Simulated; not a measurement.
# Geometry relaxation, with input and output: Ti6O11 (part 2 of 4)

Ti6O11 (34 atoms in the cell); DFT PBE, scalar-relativistic, plane waves, PAW, spin-polarised; cutoff 420 eV, 8×6×4 k-mesh, Gaussian smearing of 0.1 eV, collinear spins. The structure derives from a Materials Project entry. It belongs to a series of runs on one base structure; here: structure listed in a database for this formula (P-1, No. 2).

**Output, continued**
```
relax step   8: F+E_penalty+E_count = -42527.17574879 eV  Δ(F+E_penalty+E_count) = +9.826e-4 eV  max|allowed force component| = 2.694e-3 eV/Å  Δτ_max = 0.0010 Å  P = +0.005 GPa  Ω = 365.505 Å³  energy of the carried Pulay correction = -1.115e-3 eV  (12 SCF iters, dr2 threshold 6.86e-8 eV, accepted)
iter 1 solved again at ethr=5.81e-8 eV; its pass at ethr=3.10e-3 eV (dr2=1.60e-4 eV) is discarded
SCF iter   1: F=—  HF=-42527.176657 eV  |F-HF|=—  |Δ(HF+E_count)|=         —  Δρ=2.00e-5 (↑2.00e-5 ↓1.98e-5)  dr2=1.55e-7  dr2_m=1.23e-9  M=2.527 μB ∫|m|=2.927 μB  β_m=0.65  ethr=5.81e-8  ⟨swp⟩=3.0  Hψ=220645  notcnv=0
preconditioner: auto → Kerker (q_TF=auto, 2.387 Å⁻¹)  [metal: Δε(μ)=0.000 eV  Ē_g=9.593 eV  σ=0.100 eV  W_gap=0.00  n_scr=80 (ndim 8)  ℏωp=26.1 eV  f_vac=0.028  D(μ)=15.48/eV (n_scr^D=132)]
spin=Collinear: Kerker preconditioning applied to the charge; magnetization (m = ρ↑ − ρ↓) channel mixes plain (no charge-response kernel on spin).
SCF iter   2: F=—  HF=-42527.176952 eV  |F-HF|=—  |Δ(HF+E_count)|=   2.95e-4  Δρ=7.33e-6 (↑7.33e-6 ↓7.18e-6)  dr2=5.91e-8  dr2_m=5.65e-10  M=2.527 μB ∫|m|=2.927 μB  β_m=0.57  ethr=5.62e-11  ⟨swp⟩=3.0  Hψ=62501  notcnv=0
SCF iter   3: F=—  HF=-42527.176958 eV  |F-HF|=—  |Δ(HF+E_count)|=   6.71e-6  Δρ=3.64e-6 (↑3.64e-6 ↓3.60e-6)  dr2=3.46e-8  dr2_m=7.73e-10  M=2.527 μB ∫|m|=2.928 μB  β_m=0.54  ethr=2.14e-11  ⟨swp⟩=2.0  Hψ=48198  notcnv=0
SCF iter   4: F=—  HF=-42527.176960 eV  |F-HF|=—  |Δ(HF+E_count)|=   1.98e-6  Δρ=4.49e-7 (↑4.49e-7 ↓4.47e-7)  dr2=2.18e-9  dr2_m=1.37e-10  M=2.527 μB ∫|m|=2.928 μB  β_m=0.62  ethr=1.26e-11  ⟨swp⟩=2.0  Hψ=45842  notcnv=0
SCF iter   5: F=—  HF=-42527.176961 eV  |F-HF|=—  |Δ(HF+E_count)|=   3.07e-7  Δρ=2.11e-7 (↑1.70e-7 ↓2.11e-7)  dr2=4.87e-10  dr2_m=5.57e-11  M=2.527 μB ∫|m|=2.928 μB  β_m=0.66  ethr=1.00e-12  ⟨swp⟩=2.0  Hψ=51357  notcnv=0
SCF iter   6: F=—  HF=-42527.176961 eV  |F-HF|=—  |Δ(HF+E_count)|=  4.37e-11  Δρ=1.35e-7 (↑1.35e-7 ↓8.35e-8)  dr2=9.12e-11  dr2_m=2.77e-11  M=2.527 μB ∫|m|=2.928 μB  β_m=0.83  ethr=1.00e-12  ⟨swp⟩=1.0  Hψ=34600  notcnv=0
SCF iter   7: F=-42527.176961 eV  HF=-42527.176961 eV  |F-HF|=2.18e-10  |Δ(HF+E_count)|=  1.53e-10  Δρ=1.31e-7 (↑1.31e-7 ↓6.98e-8)  dr2=2.39e-10  dr2_m=1.04e-11  M=2.527 μB ∫|m|=2.928 μB  ethr=1.00e-12  ⟨swp⟩=2.2  Hψ=98101  notcnv=0
SCF 9 converged in 7 iterations: F = -42527.176961 eV  dr2 = 2.39e-10
relax step   9: F+E_penalty+E_count = -42527.17696071 eV  Δ(F+E_penalty+E_count) = -1.212e-3 eV  max|allowed force component| = 2.672e-3 eV/Å  Δτ_max = 0.0000 Å  P = +0.008 GPa  Ω = 365.505 Å³  stress off target by 1.84e-2 GPa  SCF on the basis re-selected at this cell (its energy is not comparable with the rows above)  (7 SCF iters)
```

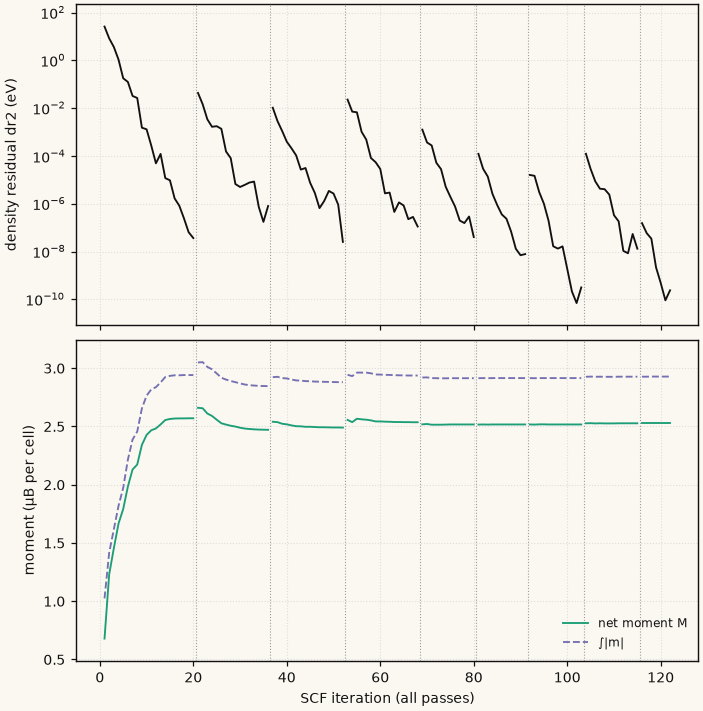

*Convergence of the self-consistent field: density residual dr2 and magnetic moment against the SCF iteration. The dotted lines part the SCF passes of the relaxation: geometry steps, rejected trials and re-solves on a re-selected basis.*

The 9 passes take 7 to 20 iterations each, 122 in all. The net moment goes from 0.7 to 2.5 μB per cell.

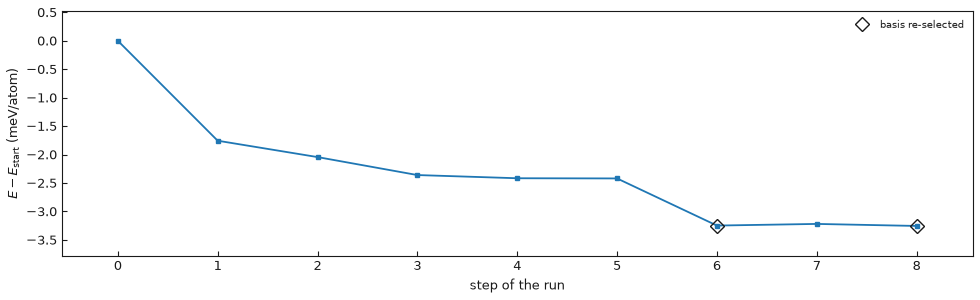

*Progress of the relaxation, step by step (the first geometry is step 0 here and step 1 in the log).*

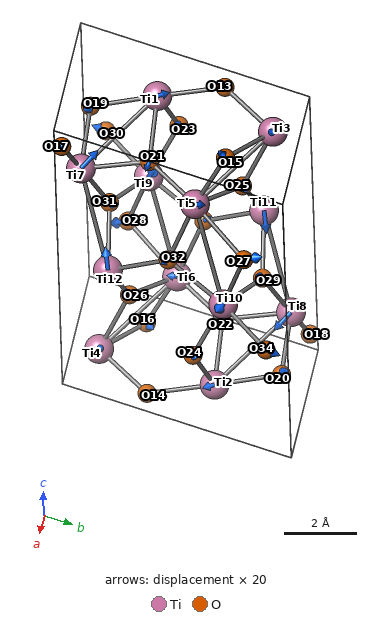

*The starting structure with the displacements (without the part carried along by the change of the cell) as blue arrows, magnified 20 times (ball-and-stick view of the cell of the calculation, seen at an oblique angle).*

The largest moves relative to the cell, 0.037 Å, are those of O27 and O28. Largest moves by element: O 0.037 Å, Ti 0.036 Å. Cell: a 5.564 → 5.595 Å (+0.5 %), b 7.128 → 7.175 Å (+0.7 %), c 9.736 → 9.792 Å (+0.6 %), α 89.9° → 90.0°, γ 71.5° → 71.3°. Volume +1.7 %. Distances before and after: Ti7–Ti11 2.965 → 3.034 Å, Ti1–O21 1.986 → 2.020 Å, Ti10–O27 2.124 → 2.157 Å, Ti7–O30 2.066 → 2.098 Å. Among the angles that change: Ti8–O34–Ti12 93.9° → 96.1°. The space group stays P-1 (No. 2). Over 6 geometry steps the energy falls by 3.2 meV per atom. The largest force component goes from 0.25 to 0.0027 eV/Å. Pressure: 3.35 GPa at the start and 0.01 GPa at the end. 1 further SCF at an unchanged geometry re-selected the plane-wave basis for the new cell. The energy change given includes the shifts at the re-selections in mid-walk, which come without any move. A last SCF at the same geometry on a re-selected plane-wave basis shifts the energy by next to nothing (0.0 meV per atom). (Atoms are counted from 1 in the order of the input.)

```
basis re-selected at this cell: Δ(F+E_penalty+E_count) = -1.212e-3 eV, ΔP = +0.003 GPa vs the last step (what re-selecting the basis moved, of the pressure what is left beyond the Pulay correction that the steps carried, after the strain that the cell walked since its last selection, with what the two solves' SCF thresholds leave and, on support functions, any second-order correction that the steps lacked; it is no measure of the basis error at this ecutwfc). This SCF's stress stands 1.84e-2 GPa from its target on what of the cell is left free (relax.cell.stress_tol is 5.00e-2 GPa) and its largest allowed force component is 2.67e-3 eV/Å (relax.f_tol is 1.00e-2 eV/Å): within both
SCF converged after 7 iterations
Magnetization: 2.5272 μB (139.2636 up, 136.7364 down)
Absolute magnetization: 2.9290 μB (∫|ρ↑−ρ↓|, with the PAW one-centre terms)
Spin contamination: 0.0309 ħ² per cell (⟨S²⟩ above its minimum at these occupations)
Per-site moments (μB) at R_I (Å): [(0.19103648001433704, 0.8051058480153841), (0.19103648001433707, 0.805105848015384), (0.31872066403247573, 0.813723016576897), (0.31872066403247556, 0.8137230165768962), (0.1283743925186517, 0.7795093242777499), (0.12837439251865138, 0.779509324277749), (0.1476073871575731, 0.7841572591829611), (0.14760738715757313, 0.7841572591829613), (0.05712140156945602, 0.7686818970334189), (0.05712140156945608, 0.768681897033419), (0.05901735610469094, 0.7617845283994571), (0.059017356104690964, 0.7617845283994568), (-0.014381125460757413, 0.8051058480153841), (-0.014381125460757451, 0.805105848015384), (-0.009173436159788259, 0.7795093242777499), (-0.009173436159788276, 0.779509324277749), (-0.012072203044451817, 0.7899894017835016), (-0.012072203044451762, 0.7899894017835009), (-0.011736395672809073, 0.7841572591829611), (-0.011736395672809086, 0.7841572591829613), (-0.010102865551251419, 0.7875283798146211), (-0.010102865551251441, 0.7875283798146204), (-0.007003504214742019, 0.7769996931722448), (-0.007003504214741993, 0.7769996931722455), (-0.005505515147980628, 0.7617845283994571), (-0.005505515147980636, 0.7617845283994568), (-0.004804645028976471, 0.8456035542642937), (-0.004804645028976448, 0.8456035542642936), (-0.003611691623689298, 0.768681897033419), (-0.0015711641198714978, 0.8169960365996897), (-0.003611691623689301, 0.7686818970334189), (-0.0007084776845940222, 0.822078788406091), (-0.0007084776845939856, 0.8220787884060909), (-0.001571164119871507, 0.8169960365996883)]
Free energy (F): -42527.176961 eV
Harris-Foulkes:  -42527.176961 eV  (|F-HF|=2.18e-10)
Internal energy: -42527.099540 eV  (E = F + TS)
E sigma→0 (E₀):  -42527.138250 eV
Entropy (-TS):   -0.077421 eV (-2.277 meV/atom)
Fermi energy:    11.421903 eV
--- Per-component energies (eV) ---
  E_band       = -2312.875438
  E_kinetic    = 7122.554575
  E_local      = -18138.765692  (includes V_loc(G=0)·N_el)
  E_nonlocal   = 1102.152107
  E_hartree    = 6973.034575
  E_xc         = -2804.467464
  E_vxc        = -3550.192636  (∫ρ·V_xc dr)
  E_paw        = -16023.553517  (= ΣΔE_a)
  E_vpaw       = -2794.748591  (= ΣTr[D̂ρ^β])
  E_aug_tail   = 0.055620  (compensation charges beyond the density's cutoff)
  E_ewald      = -20758.109744
  E_smearing   = -0.077421  (= −TS)
  E_closure    = -0.000000  (closes the sum)
  Σ components = -42527.176961   (vs F -42527.176961, Δ=0.00e0)
--- Forces (eV/Å), atoms counted from 1 ---
  atom   1  Ti     0.00022362     0.00171790     0.00121054
  atom   2  Ti    -0.00022362    -0.00171790    -0.00121054
  atom   3  Ti    -0.00113795     0.00024751     0.00002303
  atom   4  Ti     0.00113795    -0.00024751    -0.00002303
  atom   5  Ti    -0.00003089    -0.00015151     0.00072263
  atom   6  Ti     0.00003089     0.00015151    -0.00072263
  atom   7  Ti    -0.00080278    -0.00057116    -0.00023431
  atom   8  Ti     0.00080278     0.00057116     0.00023431
  atom   9  Ti     0.00267204    -0.00001427     0.00029595
  atom  10  Ti    -0.00267204     0.00001427    -0.00029595
  atom  11  Ti     0.00259106    -0.00097163     0.00013377
  atom  12  Ti    -0.00259106     0.00097163    -0.00013377
  atom  13  O      0.00088994     0.00176023    -0.00040669
  atom  14  O     -0.00088994    -0.00176023     0.00040669
  atom  15  O      0.00067475    -0.00009255     0.00014146
  atom  16  O     -0.00067475     0.00009255    -0.00014146
  atom  17  O     -0.00164312     0.00070566    -0.00064044
  atom  18  O      0.00164312    -0.00070566     0.00064044
  atom  19  O      0.00026152    -0.00053801    -0.00010400
  atom  20  O     -0.00026152     0.00053801     0.00010400
  atom  21  O      0.00022962     0.00062373     0.00033177
  atom  22  O     -0.00022962    -0.00062373    -0.00033177
  atom  23  O     -0.00097878    -0.00080497     0.00024020
  atom  24  O      0.00097878     0.00080497    -0.00024020
  atom  25  O     -0.00061078     0.00043013    -0.00024485
  atom  26  O      0.00061078    -0.00043013     0.00024485
  atom  27  O      0.00059476     0.00151951     0.00079634
  atom  28  O     -0.00059476    -0.00151951    -0.00079634
  atom  29  O      0.00079709    -0.00103471    -0.00152860
  atom  30  O     -0.00102449     0.00045251    -0.00049152
  atom  31  O     -0.00079709     0.00103471     0.00152860
  atom  32  O      0.00006672    -0.00029194     0.00120049
  atom  33  O     -0.00006672     0.00029194    -0.00120049
  atom  34  O      0.00102449    -0.00045251     0.00049152
  max |Σ_I F_I| component: 2.17e-19 eV/Å
--- Stress (GPa, compression-positive) ---
        0.006573       0.008610      -0.002177
        0.008610       0.011690      -0.000915
       -0.002177      -0.000915       0.005918
  P = ⅓ Tr σ = 0.0081 GPa (0.081 kbar)
--- Band table (eV; the first three rows and the last of 200) ---
  k-point 0 ↑: bands = ["-47.4210", "-47.4130", "-47.4116", "-47.3970", "-47.3845", "-47.3751", "-47.3698", "-47.3667", "-47.3325", "-47.3313", "-47.2874", "-47.2599", "-23.9632", "-23.9093", "-23.8654", "-23.8458", "-23.8394", "-23.8047", "-23.7997", "-23.7416", "-23.7244", "-23.7181", "-23.7142", "-23.7038", "-23.6971", "-23.6769", "-23.6732", "-23.6525", "-23.6405", "-23.6379", "-23.6228", "-23.6204", "-23.6096", "-23.6060", "-23.5976", "-23.5926", "-23.5780", "-23.5716", "-23.5614", "-23.5411",
      "-23.5386", "-23.5355", "-23.5192", "-23.4934", "-23.4723", "-23.4465", "-23.4403", "-23.4401", "-9.0602", "-8.3765", "-8.2350", "-8.1024", "-7.9858", "-7.9685", "-7.8947", "-7.8636", "-7.8206", "-7.7893", "-7.7791", "-7.6471", "-7.6222", "-7.5784", "-7.5143", "-7.4933", "-7.4599", "-7.4269", "-7.3660", "-7.3605", "-7.2910", "-7.2420", "3.7869", "3.9096", "4.1373", "4.1662", "4.2935", "4.3337", "4.3542", "4.5652", "4.6424", "4.6763",
      "4.6804", "4.7362", "4.8404", "4.8474", "4.8850", "4.8982", "4.9400", "5.0847", "5.0892", "5.2063", "5.3268", "5.3442", "5.3864", "5.3957", "5.4746", "5.4817", "5.5320", "5.6215", "5.7575", "5.8011", "5.8847", "5.9084", "6.1662", "6.2609", "6.4041", "6.4311", "6.4845", "6.5319", "6.5780", "6.7259", "6.7813", "6.8179", "6.8791", "6.9048", "7.0022", "7.0603", "7.0742", "7.0930", "7.1183", "7.1990",
      "7.3120", "7.3681", "7.4834", "7.4926", "7.5708", "7.7484", "7.9021", "7.9149", "7.9301", "7.9484", "8.0981", "8.1055", "8.1939", "8.2595", "8.3381", "8.7384", "11.1623", "11.1721", "11.2945", "11.3852", "11.4708", "11.6865", "11.7099", "11.7651", "11.8070", "11.8459", "11.8582", "11.8609", "11.9183", "11.9418", "12.0242", "12.1004", "12.1835", "12.2150", "12.2481", "12.3051", "12.3378", "12.3509", "12.4178", "12.4311",
      "12.5405", "12.5947", "12.6093", "12.6521", "12.6936", "12.7920", "12.8672", "12.9552", "13.0925", "13.0970", "13.2150", "13.6217", "13.7959"]
  k-point 1 ↑: bands = ["-47.4203", "-47.4147", "-47.4106", "-47.3975", "-47.3829", "-47.3764", "-47.3696", "-47.3668", "-47.3324", "-47.3313", "-47.2874", "-47.2599", "-23.9607", "-23.9079", "-23.8815", "-23.8570", "-23.8161", "-23.8018", "-23.7947", "-23.7459", "-23.7367", "-23.7246", "-23.7086", "-23.6998", "-23.6961", "-23.6816", "-23.6662", "-23.6493", "-23.6431", "-23.6316", "-23.6303", "-23.6147", "-23.6088", "-23.6024", "-23.5962", "-23.5940", "-23.5824", "-23.5704", "-23.5620", "-23.5411",
      "-23.5382", "-23.5357", "-23.5198", "-23.4956", "-23.4709", "-23.4482", "-23.4453", "-23.4362", "-9.0265", "-8.5386", "-8.0937", "-8.0751", "-7.9843", "-7.9661", "-7.8912", "-7.8734", "-7.8155", "-7.7887", "-7.7629", "-7.6644", "-7.6301", "-7.5992", "-7.5406", "-7.5025", "-7.4962", "-7.4188", "-7.3517", "-7.3416", "-7.2737", "-7.2416", "3.7125", "3.9786", "4.1294", "4.2124", "4.2675", "4.3221", "4.3866", "4.5362", "4.5518", "4.6496",
      "4.6966", "4.7236", "4.7819", "4.8464", "4.9211", "4.9512", "4.9766", "5.0072", "5.1016", "5.1688", "5.3133", "5.3176", "5.4128", "5.4362", "5.4569", "5.5599", "5.6249", "5.6465", "5.7712", "5.8186", "5.9486", "5.9773", "6.1505", "6.1983", "6.2928", "6.4775", "6.5257", "6.5761", "6.6471", "6.6971", "6.7298", "6.8386", "6.8463", "6.8811", "7.0143", "7.0289", "7.0479", "7.1084", "7.1467", "7.1783",
      "7.2072", "7.2291", "7.4329", "7.6175", "7.6537", "7.7773", "7.8586", "7.9543", "7.9841", "8.0064", "8.0667", "8.1203", "8.1488", "8.1903", "8.3114", "8.7282", "11.1245", "11.1716", "11.3296", "11.4082", "11.4379", "11.6633", "11.7042", "11.7608", "11.8333", "11.8454", "11.8802", "11.9131", "11.9278", "11.9549", "12.0048", "12.0638", "12.1794", "12.1814", "12.2427", "12.2798", "12.3049", "12.3609", "12.4241", "12.4444",
      "12.5110", "12.5836", "12.6465", "12.6605", "12.7348", "12.8223", "12.8971", "12.9291", "12.9918", "13.1230", "13.2506", "13.5705", "13.7739"]
```

The PBE cell relaxation behind this (34 atoms in its input) took 43 min (wall time) on 8 threads of Arm Neoverse V1, with a peak memory of 8.9 GiB. Command: `dft run input.yaml --threads 8 --pin off --max-ram 20480MiB --backend cpu --events-out ev --progress --plain --runs-dir out`. The host was shared, and the program was a development build.
